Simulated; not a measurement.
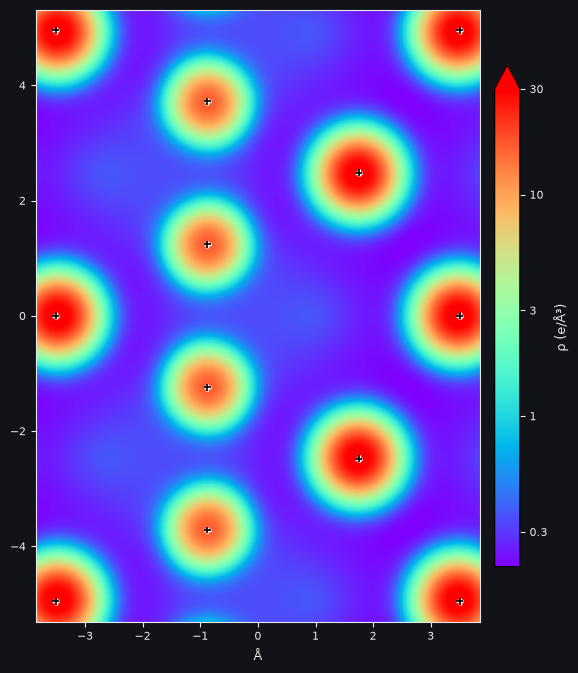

The valence charge density (pseudo) on a plane through atoms (crosses mark nuclei in the plane).

All numbers below come from DFT PBE, scalar-relativistic, plane waves, PAW.

Candidates:
A. HfV₂, a = 7.01 Å, b = 7.01 Å, c = 7.01 Å, α = 90.00°, β = 90.00°, γ = 90.00°. Space group Fd-3m; changed on purpose from its base cell (volume × 0.88); computed pressure about 23 GPa in this cell; computed without spin polarisation.
B. InGaAs₂, a = 4.22 Å, b = 4.22 Å, c = 20.74 Å, α = 90.00°, β = 90.00°, γ = 120.00°. Space group R3m; a cell that goes back to a database of computed crystals (as listed there, or changed since), not necessarily the ambient phase.
C. Mg₂Ge, a = 6.42 Å, b = 6.42 Å, c = 6.42 Å, α = 90.00°, β = 90.00°, γ = 90.00°. Space group Fm-3m.

### Which candidate gave the map?

Candidate A: HfV₂ on the (101) plane of the conventional cell, which holds Hf and V. V–V (2.48 Å): ρ at the midpoint is about 0.36 e/Å³. Hf–V (2.91 Å): the density is about 0.24 e/Å³ at the midpoint.

Wall-clock times, where recorded: PBE cell relaxation (3 atoms), 16 s; PBE single point (6 atoms), 16 s. They ran on one thread of Arm Neoverse V1. This isn't a like-for-like benchmark. The hosts were shared with other jobs. The program was a development build.
